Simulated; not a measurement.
Sn12CO23 (charge −1): single-point calculation (part 2 of 2)

The same run, continued: Sn12CO23 (defect cell, 36 atoms in the cell, total charge −1); DFT PBE, scalar-relativistic, plane waves, PAW, spin-polarised; cutoff 420 eV, 2×2×1 k-mesh, Gaussian smearing of 0.05 eV, collinear spins. The structure derives from a Materials Project entry.

### Output, continued
```
  k-point 1 ↑: bands = ["-15.4081", "-15.3867", "-15.3328", "-15.2997", "-15.2309", "-15.2129", "-15.1777", "-15.1258", "-15.0570", "-15.0036", "-14.9441", "-14.9200", "-14.8572", "-14.7596", "-14.7248", "-14.7154", "-14.6815", "-14.6604", "-14.6431", "-14.6288", "-14.6165", "-14.6083", "-14.6034", "-14.5824", "-14.5743", "-14.5737", "-14.5641", "-14.5559", "-14.5492", "-14.5379", "-14.5346", "-14.5076", "-14.5002", "-14.4926", "-14.4765", "-14.4738", "-14.4613", "-14.4583", "-14.4523", "-14.4330",
      "-14.4183", "-14.3899", "-14.3748", "-14.3702", "-14.3139", "-14.2814", "-14.2733", "-14.2270", "-14.2239", "-14.1666", "-14.0369", "-14.0282", "-13.9487", "-13.9226", "-13.8957", "-13.8936", "-13.8800", "-13.8408", "-13.8307", "-13.8106", "-12.7978", "-12.5458", "-12.1937", "-12.0824", "-11.9277", "-11.8642", "-11.7317", "-11.5242", "-11.4183", "-11.3294", "-11.1035", "-10.9581", "-10.9257", "-10.5191", "-10.4222", "-10.3361", "-10.2244", "-10.1309", "-10.0910", "-9.9816",
      "-9.9576", "-9.8586", "-9.7337", "-3.1811", "-1.7135", "-1.6247", "-1.5012", "-1.2738", "-1.0456", "-0.9701", "-0.8002", "-0.4912", "-0.0753", "0.0028", "0.4912", "0.7966", "0.9225", "1.1531", "1.2025", "1.2184", "1.2634", "1.5828", "1.6346", "1.6890", "1.6930", "1.8242", "1.8549", "1.8841", "2.0375", "2.1336", "2.1670", "2.2450", "2.3217", "2.4934", "2.6067", "2.8911", "2.9565", "3.0993", "3.1353", "3.1890",
      "3.2456", "3.3954", "3.5701", "3.6341", "3.7105", "3.8903", "3.9370", "3.9905", "3.9967", "4.0548", "4.1419", "4.2328", "4.2913", "4.3039", "4.3581", "4.4001", "4.4242", "4.5007", "4.5371", "4.5427", "4.5905", "4.6347", "4.6646", "4.6886", "4.7033", "4.7461", "4.7661", "4.8557", "4.9121", "5.0235", "5.0422", "5.0752", "5.1927", "6.0631", "6.2893", "6.9249", "8.2005", "9.0015", "10.1325", "10.2682",
      "10.3230", "10.4962", "10.6011", "10.8567", "11.0001", "11.0392", "11.6656", "11.7735", "11.8690", "12.1218", "12.3003", "12.6110", "12.9944", "13.1344", "13.2306", "13.6442", "13.9479", "14.0127", "14.3335", "14.4837", "14.5497", "14.7258", "14.7538", "14.9182", "14.9673", "15.1385", "15.3168", "15.3858", "15.6334", "15.6759", "15.8669", "15.9044"]
  k-point 2 ↑: bands = ["-15.4190", "-15.3560", "-15.3302", "-15.3087", "-15.2597", "-15.2036", "-15.1771", "-15.1209", "-15.0752", "-15.0116", "-14.9184", "-14.8827", "-14.8729", "-14.7936", "-14.7214", "-14.7129", "-14.6871", "-14.6500", "-14.6430", "-14.6249", "-14.6188", "-14.6046", "-14.5961", "-14.5848", "-14.5843", "-14.5733", "-14.5629", "-14.5529", "-14.5500", "-14.5424", "-14.5307", "-14.5078", "-14.5009", "-14.4939", "-14.4783", "-14.4712", "-14.4615", "-14.4585", "-14.4522", "-14.4332",
      "-14.4186", "-14.3860", "-14.3826", "-14.3661", "-14.3103", "-14.2918", "-14.2535", "-14.2370", "-14.2189", "-14.1719", "-14.0353", "-14.0283", "-13.9493", "-13.9219", "-13.8953", "-13.8924", "-13.8796", "-13.8408", "-13.8306", "-13.8107", "-12.8275", "-12.5149", "-12.2019", "-12.1500", "-11.9235", "-11.7994", "-11.6770", "-11.5653", "-11.3866", "-11.3207", "-11.1491", "-10.9461", "-10.9087", "-10.5841", "-10.4323", "-10.3110", "-10.2224", "-10.1099", "-10.0752", "-10.0400",
      "-9.9556", "-9.8761", "-9.6853", "-3.1995", "-1.7446", "-1.6084", "-1.3940", "-1.2485", "-1.1420", "-0.8624", "-0.7436", "-0.6691", "-0.1130", "0.0292", "0.4915", "0.8724", "0.9005", "1.1055", "1.1266", "1.2571", "1.2861", "1.5126", "1.5997", "1.6264", "1.6929", "1.8430", "1.9009", "2.0571", "2.1009", "2.1886", "2.2029", "2.2490", "2.3051", "2.4303", "2.5698", "2.7421", "2.8937", "3.0712", "3.1690", "3.2345",
      "3.3884", "3.4543", "3.5506", "3.6215", "3.6730", "3.8125", "3.8494", "3.9288", "4.0675", "4.1611", "4.2279", "4.2429", "4.3009", "4.3197", "4.3337", "4.3815", "4.4133", "4.4938", "4.5108", "4.5520", "4.5892", "4.6240", "4.6540", "4.6703", "4.6960", "4.7079", "4.7705", "4.8995", "4.9369", "4.9558", "5.0297", "5.0683", "5.2149", "6.0922", "6.2869", "6.9245", "8.1709", "9.0769", "10.1338", "10.1951",
      "10.2809", "10.5361", "10.7162", "10.7786", "10.9199", "11.0499", "11.6938", "11.7731", "11.9574", "12.1287", "12.3307", "12.5513", "13.0429", "13.1314", "13.2480", "13.3969", "14.0072", "14.0636", "14.4200", "14.5205", "14.5632", "14.6374", "14.6831", "14.9342", "15.0709", "15.1880", "15.2834", "15.3503", "15.6016", "15.7717", "15.8319", "15.9622"]
  k-point 3 ↓: bands = ["-15.4710", "-15.3689", "-15.2982", "-15.2791", "-15.2201", "-15.1807", "-15.1476", "-15.1154", "-15.0622", "-15.0389", "-14.9936", "-14.9215", "-14.8721", "-14.7740", "-14.7309", "-14.6790", "-14.6715", "-14.6539", "-14.6485", "-14.6256", "-14.6169", "-14.6032", "-14.5988", "-14.5839", "-14.5802", "-14.5739", "-14.5645", "-14.5572", "-14.5439", "-14.5399", "-14.5348", "-14.5079", "-14.5001", "-14.4940", "-14.4759", "-14.4715", "-14.4611", "-14.4579", "-14.4522", "-14.4330",
      "-14.4181", "-14.3901", "-14.3776", "-14.3719", "-14.3094", "-14.2941", "-14.2560", "-14.2457", "-14.2109", "-14.1835", "-14.0380", "-14.0280", "-13.9429", "-13.9236", "-13.8991", "-13.8950", "-13.8812", "-13.8383", "-13.8315", "-13.8115", "-12.5386", "-12.4900", "-12.3994", "-12.1168", "-12.0238", "-11.8931", "-11.8736", "-11.6230", "-11.2823", "-11.2714", "-11.0722", "-10.8881", "-10.7337", "-10.5057", "-10.3977", "-10.2840", "-10.2227", "-10.2184", "-10.1866", "-10.0759",
      "-9.9023", "-9.8708", "-9.6619", "-2.5673", "-1.9556", "-1.6231", "-1.5726", "-1.1019", "-0.9903", "-0.8080", "-0.6191", "-0.2211", "-0.1590", "0.2004", "0.2423", "0.7071", "0.9280", "1.0201", "1.1055", "1.2101", "1.3310", "1.3541", "1.4866", "1.6658", "1.7870", "1.9181", "1.9788", "2.0618", "2.0832", "2.1369", "2.1998", "2.2207", "2.3680", "2.4457", "2.7748", "2.8442", "2.9537", "3.1555", "3.1663", "3.2574",
      "3.4318", "3.4942", "3.5880", "3.7145", "3.8156", "3.8765", "3.9063", "3.9161", "3.9541", "4.0581", "4.1003", "4.2418", "4.2882", "4.3108", "4.3325", "4.3489", "4.4180", "4.4633", "4.5068", "4.5448", "4.6073", "4.6201", "4.6393", "4.6568", "4.7260", "4.8172", "4.8588", "4.8934", "4.9153", "4.9934", "5.0341", "5.0579", "5.1900", "6.2248", "6.5150", "8.5290", "9.2221", "9.2933", "9.4313", "10.1801",
      "10.3121", "10.3480", "10.5981", "10.7237", "11.0200", "11.1043", "11.8176", "11.8784", "12.0700", "12.1332", "12.2646", "12.5214", "13.0120", "13.3108", "13.4536", "13.5026", "14.0324", "14.1254", "14.1778", "14.5068", "14.6792", "14.7815", "14.7968", "14.8663", "14.9337", "15.0202", "15.2513", "15.3767", "15.5773", "15.7492", "15.7987", "15.9012"]
--- Löwdin populations: 36 sites ---
  site symbol       q [e]    m [muB]
     0     Sn     12.3093    -0.0004
     1     Sn     12.3088     0.0000
     2     Sn     12.3095     0.0010
     3     Sn     12.3075    -0.0001
     4     Sn     12.3158     0.0027
     5     Sn     12.3142     0.0030
     6     Sn     12.4129    -0.0021
     7     Sn     12.3059     0.0010
     8     Sn     12.3035     0.0006
     9     Sn     12.4265    -0.0058
    10     Sn     12.3094    -0.0003
    11     Sn     12.4246    -0.0059
    12      C      4.8063     0.9286
    13      O      6.8195    -0.0008
    14      O      6.8195    -0.0012
    15      O      6.8106     0.0065
    16      O      6.8126     0.0060
    17      O      6.8101     0.0003
    18      O      6.8121     0.0096
    19      O      6.8119     0.0012
    20      O      6.8126     0.0097
    21      O      6.8068     0.0063
    22      O      6.8084     0.0003
    23      O      6.8107     0.0005
    24      O      6.7971     0.0067
    25      O      6.7926     0.0006
    26      O      6.7944     0.0063
    27      O      6.7915     0.0030
    28      O      6.7962    -0.0000
    29      O      6.7974     0.0023
    30      O      6.8159    -0.0014
    31      O      6.7863     0.0022
    32      O      6.7888     0.0022
    33      O      6.7912     0.0048
    34      O      6.7930     0.0058
    35      O      6.7916     0.0008
  spilling = 0.005386 (of n_electrons = 311.000000)
--- Bader charges: 36 sites ---
  site symbol  charge [e]  shift [e]    m [muB]
     0     Sn      2.4088     0.0136    -0.0001
     1     Sn      2.4081     0.0136     0.0008
     2     Sn      2.4058     0.0134     0.0013
     3     Sn      2.4105     0.0136     0.0007
     4     Sn      2.4018     0.0134     0.0032
     5     Sn      2.4020     0.0134     0.0031
     6     Sn      2.2440     0.0122     0.0074
     7     Sn      2.4087     0.0132     0.0008
     8     Sn      2.4106     0.0132     0.0005
     9     Sn      2.2295     0.0113     0.0039
    10     Sn      2.4127     0.0135    -0.0002
    11     Sn      2.2323     0.0115     0.0038
    12      C     -1.1099     0.0057     0.8761
    13      O     -1.2598     0.0065    -0.0014
    14      O     -1.2598     0.0067    -0.0019
    15      O     -1.2480     0.0068     0.0081
    16      O     -1.2510     0.0069     0.0077
    17      O     -1.2494     0.0070     0.0004
    18      O     -1.2503     0.0064     0.0144
    19      O     -1.2516     0.0068     0.0014
    20      O     -1.2520     0.0066     0.0148
    21      O     -1.2474     0.0067     0.0100
    22      O     -1.2478     0.0071     0.0003
    23      O     -1.2512     0.0069     0.0004
    24      O     -1.2110     0.0061     0.0100
    25      O     -1.2068     0.0066     0.0007
    26      O     -1.2081     0.0063     0.0097
    27      O     -1.2076     0.0066     0.0029
    28      O     -1.2086     0.0064     0.0001
    29      O     -1.2103     0.0063     0.0024
    30      O     -1.2256     0.0056    -0.0010
    31      O     -1.2014     0.0065     0.0021
    32      O     -1.2037     0.0065     0.0020
    33      O     -1.2039     0.0064     0.0068
    34      O     -1.2050     0.0062     0.0079
    35      O     -1.2048     0.0064     0.0010
  estimated error of the sums over rays = 5.5e-4 e
```

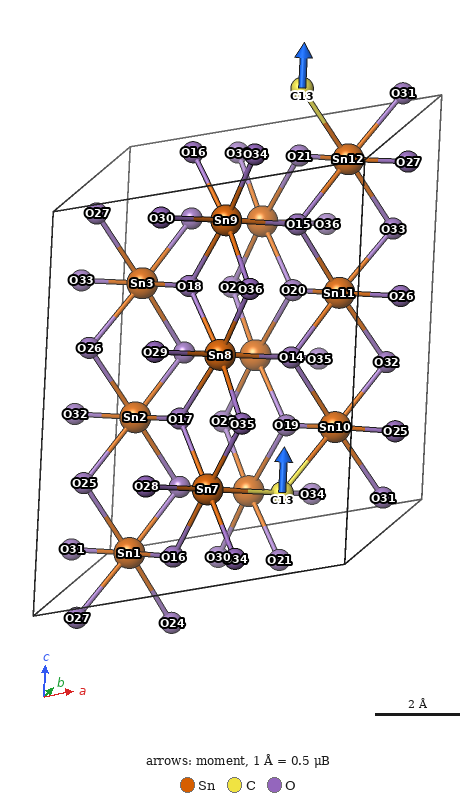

**Figure 1.** Magnetic moments of the sites as blue arrows (ball-and-stick view of the cell of the calculation, seen slightly off an axis; bonded neighbours outside the cell are drawn too; atoms are numbered from 1 in the order of the input); small moments hardly show. The run is collinear, so the axis drawn is arbitrary. Site moments: C13 (0.56 μB). They are counted near the atoms and needn't add up to the moment of the cell.

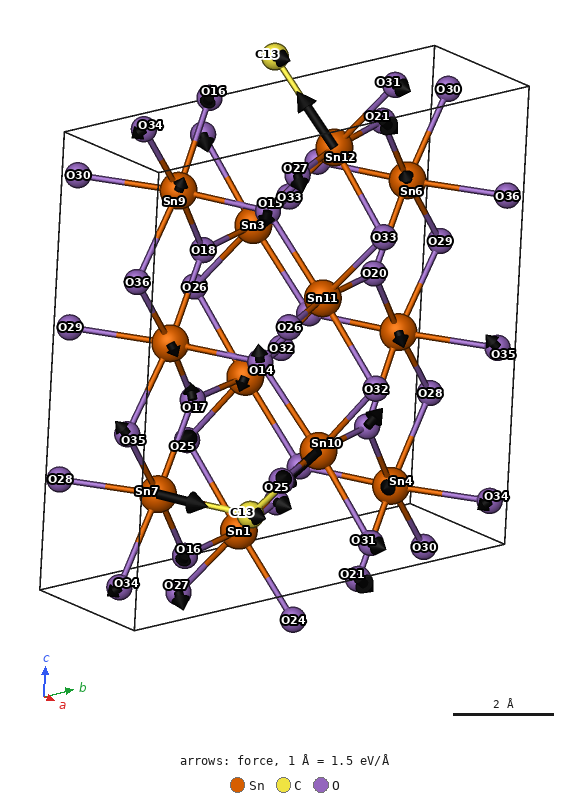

**Figure 2.** Forces on the atoms as black arrows (ball-and-stick view of the cell of the calculation, seen slightly off an axis; bonded neighbours outside the cell are drawn too; atoms are numbered from 1 in the order of the input); the smallest are left out. The largest act on Sn12 (2.07 eV/Å); Sn10 (2.04 eV/Å); Sn7 (1.74 eV/Å); O21 (0.85 eV/Å), among others. 

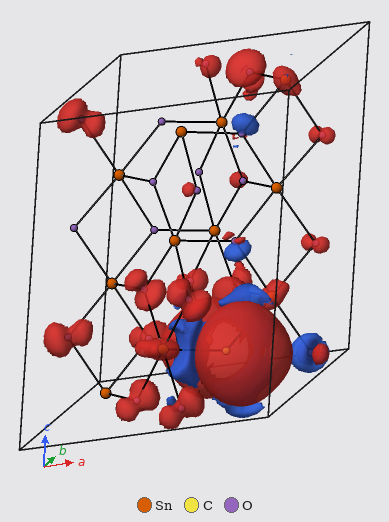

**Figure 3.** Isosurfaces of the spin density (up minus down) at +0.003 (red) and −0.003 e/Å³ (blue), seen slightly off an axis. Sticks mark near contacts. The outline is the calculation cell. The largest spin moments sit on C: +0.6 μB in one cell of 36 atoms: a single local moment. The cell of the calculation (36 atoms) carries 1.0 μB net. The plotted fields are those of the smooth pseudo-waves, so they aren't physical inside the PAW spheres.

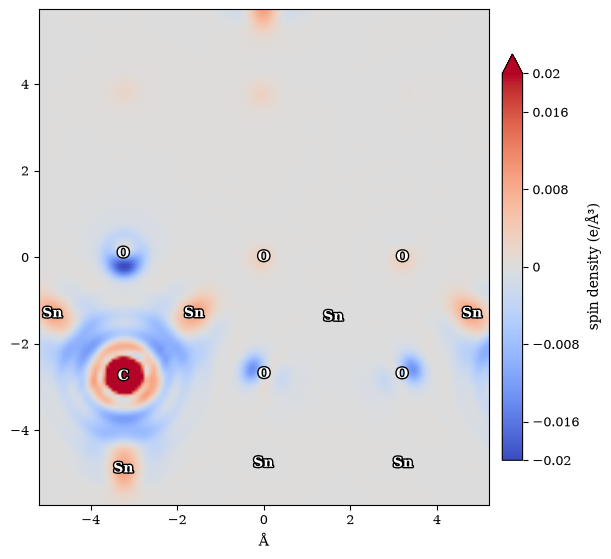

**Figure 4.** Magnetisation density (up minus down) on the (11̄0) plane of the calculation cell. The largest spin moments sit on C: +0.6 μB in one cell of 36 atoms: a single local moment. The cell of the calculation (36 atoms) carries 1.0 μB net.

This output came from the following input.

### Input file
```yaml
crystal:
  lattice:
    - [-5.37331, 5.37331, 1.616233]
    - [-5.37331, -5.37331, 1.616233]
    - [0.0, 0.0, 9.697398]
  atoms:
    - { symbol: Sn, position: [0.184904522, 0.4866574792, 0.0540449534] }
    - { symbol: Sn, position: [0.183421658, 0.4821684902, 0.3904598318] }
    - { symbol: Sn, position: [0.184857139, 0.4817756438, 0.7220590341] }
    - { symbol: Sn, position: [0.4817790301, 0.8178593839, 0.1158143833] }
    - { symbol: Sn, position: [0.4828992198, 0.8153205223, 0.4520445646] }
    - { symbol: Sn, position: [0.4829203358, 0.8180575499, 0.7828542809] }
    - { symbol: Sn, position: [0.5020416182, 0.1764272286, 0.2205750477], spin: 0.2 }
    - { symbol: Sn, position: [0.5190164309, 0.1833319244, 0.5500668548] }
    - { symbol: Sn, position: [0.5172691449, 0.1843329972, 0.8828261431] }
    - { symbol: Sn, position: [0.8217210155, 0.5244631782, 0.2777561687], spin: 0.2 }
    - { symbol: Sn, position: [0.8159472513, 0.515533828, 0.6119690422] }
    - { symbol: Sn, position: [0.8218076208, 0.5235401036, 0.9402248203], spin: 0.2 }
    - { symbol: C, position: [0.6949233491, 0.3812255198, 0.1542082149], spin: 0.2 }
    - { symbol: O, position: [0.7020378147, 0.3835703101, 0.4879558869] }
    - { symbol: O, position: [0.7016868202, 0.3828871563, 0.8171961121] }
    - { symbol: O, position: [0.3731708305, 0.2933442799, 0.0521747524] }
    - { symbol: O, position: [0.3731894276, 0.2916016003, 0.3936084886] }
    - { symbol: O, position: [0.3811812185, 0.2960356055, 0.720045817] }
    - { symbol: O, position: [0.6194557963, 0.7073558156, 0.2786574642] }
    - { symbol: O, position: [0.6202584251, 0.7033182066, 0.6134031789] }
    - { symbol: O, position: [0.6190341519, 0.7051757582, 0.9461767121] }
    - { symbol: O, position: [0.3070742018, 0.6116875782, 0.1817902159] }
    - { symbol: O, position: [0.2992037608, 0.6169499228, 0.5142645529] }
    - { symbol: O, position: [0.301387367, 0.6171996366, 0.8454615763] }
    - { symbol: O, position: [0.054730378, 0.3662228634, 0.2629208457] }
    - { symbol: O, position: [0.0512588063, 0.3649013173, 0.5981421074] }
    - { symbol: O, position: [0.0535306588, 0.3655679093, 0.930114061] }
    - { symbol: O, position: [0.3576204696, 0.9433512964, 0.2837377966] }
    - { symbol: O, position: [0.3639688815, 0.9473214804, 0.6154173684] }
    - { symbol: O, position: [0.3626738179, 0.9474413499, 0.9475031724] }
    - { symbol: O, position: [0.9592520144, 0.644477405, 0.0663120519] }
    - { symbol: O, position: [0.9501151778, 0.6379508599, 0.4035972067] }
    - { symbol: O, position: [0.9500085678, 0.6378065218, 0.7340823255] }
    - { symbol: O, position: [0.6317184125, 0.0501109839, 0.0525215225] }
    - { symbol: O, position: [0.6326016467, 0.0490538451, 0.3868736897] }
    - { symbol: O, position: [0.6363863085, 0.0521534422, 0.7190947959] }
magnetization:
  spin_polarized: true
total_charge: -1
basis:
  ecutwfc: 420
  fft_grid_basis: typed
kpoints:
  mp_grid: { grid: [2, 2, 1] }
hamiltonian:
  xc: pbe
  pseudopotentials: { kind: paw }
scf:
  occupations: { method: gaussian, width: 0.05 }
output:
  forces: true
  stress: false
  eigenvalues: true
  bader: true
  write_density: true
  volumetric_format: npy
  populations: true
```

Launched with:
```bash
dft run input.yaml --threads 4 --pin off --max-ram 10240MiB --backend cpu --events-out ev --progress --plain --runs-dir out
```

### Key numbers

| quantity | value |
| --- | --- |
| outcome | converged |
| electrons treated | 311 |
| free energy | −85577.1486 eV |
| Fermi energy | 7.083 eV |
| gap on the k-point mesh | 0.24 eV |
| net moment of the cell | 1.00 μB |
| integrated absolute moment | 1.11 μB |
| largest force (length of the vector) | 2.066 eV/Å |
| hardware | 4 threads of Intel Xeon (Sapphire Rapids), 16 GiB of memory available, shared host |
| wall time | 96 s (CPU time 6.3 min) |
| peak memory | 2.4 GiB |

### Remarks

The cell is charged and computed with a neutralising background, so its energy and pressure depend on the cell and aren't those of a real crystal. The mesh needn't hold the band edges, so the true gap of this method can differ. The k-point mesh may be coarse for a cell of this size, so the results may not be converged.
